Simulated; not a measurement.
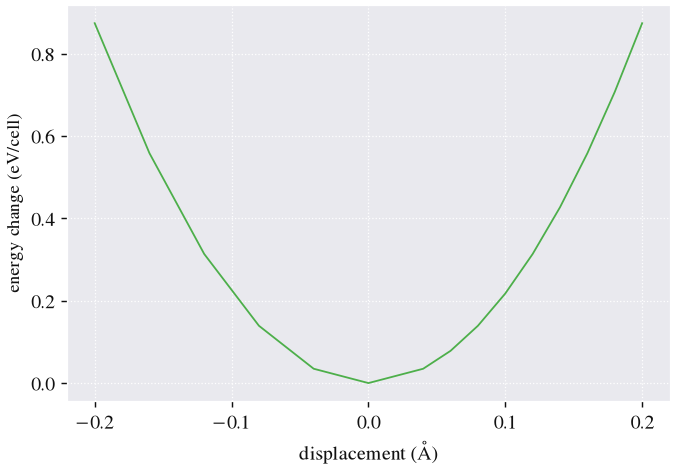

The figure shows the energy change against displacement for SiO₂, space group I-42d (No. 122).

Starting cell:
```xyz
6
Lattice="-2.3740 2.3740 3.7440 2.3740 -2.3740 3.7440 2.3740 2.3740 -3.7440" Properties=species:S:1:pos:R:3 pbc="T T T"
Si    0.0000    0.0000    0.0000
Si    0.0000    2.3740    1.8720
O     1.1870    2.9599    2.8080
O     0.5858    1.1870    0.9360
O    -1.1870    1.7882    2.8080
O    -0.5858    3.5611    0.9360
```

Calculation: one atom of a crystal moved along a line, all else fixed, by plane-wave density functional theory with PAW datasets, free energies less that of the undisturbed cell, pressure positive in compression; scalar-relativistic. Level: PBE, no spin polarisation.

- wave cutoff: 420 eV
- k mesh: 8×8×8
- occupations: Gaussian
- smearing width: 0.05 eV
- k shift: (0, 0, 0) (mesh steps)
- start: as given
- moved atom: 1
- direction: (0, 1, 0) (Cartesian unit vector)

The points at displacement −0.16, −0.08, 0.04, 0.12 and 0.2 follow from computed ones by symmetry.

From this curve and the settings, what does the calculation give for the force along the direction (sum over moved atoms), pressure and gap on the k mesh at the same points?

The force along the direction (sum over moved atoms) falls from 8.8 eV/Å at displacement −0.20 Å to −8.8 eV/Å at 0.20 Å, and changes sign near 0.00 Å. The pressure goes from 6.634 GPa at displacement −0.20 Å to 6.634 GPa at 0.20 Å, not monotonically, with a low of 3.525 GPa at 0.00 Å. The gap on the k mesh stays open and runs from 5.523 eV at displacement −0.20 Å to 5.523 eV at 0.20 Å, with its largest value, 6.043 eV, at 0.00 Å.

| displacement (Å) | force along the direction (sum over moved atoms) (eV/Å) | pressure (GPa) | gap on the k mesh (eV) |
| --- | --- | --- | --- |
| −0.20 | 8.8 | 6.634 | 5.523 |
| −0.16 | 7.0 | 5.521 | 5.708 |
| −0.12 | 5.2 | 4.650 | 5.857 |
| −0.08 | 3.5 | 4.026 | 5.957 |
| −0.04 | 1.7 | 3.650 | 6.021 |
| 0.00 | 0.0 | 3.525 | 6.043 |
| 0.04 | −1.7 | 3.650 | 6.021 |
| 0.06 | −2.6 | 3.807 | 5.994 |
| 0.08 | −3.5 | 4.026 | 5.957 |
| 0.10 | −4.4 | 4.307 | 5.911 |
| 0.12 | −5.2 | 4.650 | 5.857 |
| 0.14 | −6.1 | 5.055 | 5.794 |
| 0.16 | −7.0 | 5.521 | 5.708 |
| 0.18 | −7.9 | 6.047 | 5.617 |
| 0.20 | −8.8 | 6.634 | 5.523 |

Limits of the calculation: reference crystal is not relaxed.

Time and hardware: 10 of the runs behind this (PBE single point; inputs of 6 atoms) took 4.5 to 29 s of wall time each (median 20 s), on 2 threads of Arm Neoverse V2. Launch command: `dft run input.yaml --threads 2 --pin off --max-ram 5120MiB --backend cpu --events-out ev --progress --plain --runs-dir out`. The hosts were shared, so the times are rough. The program was a development build.
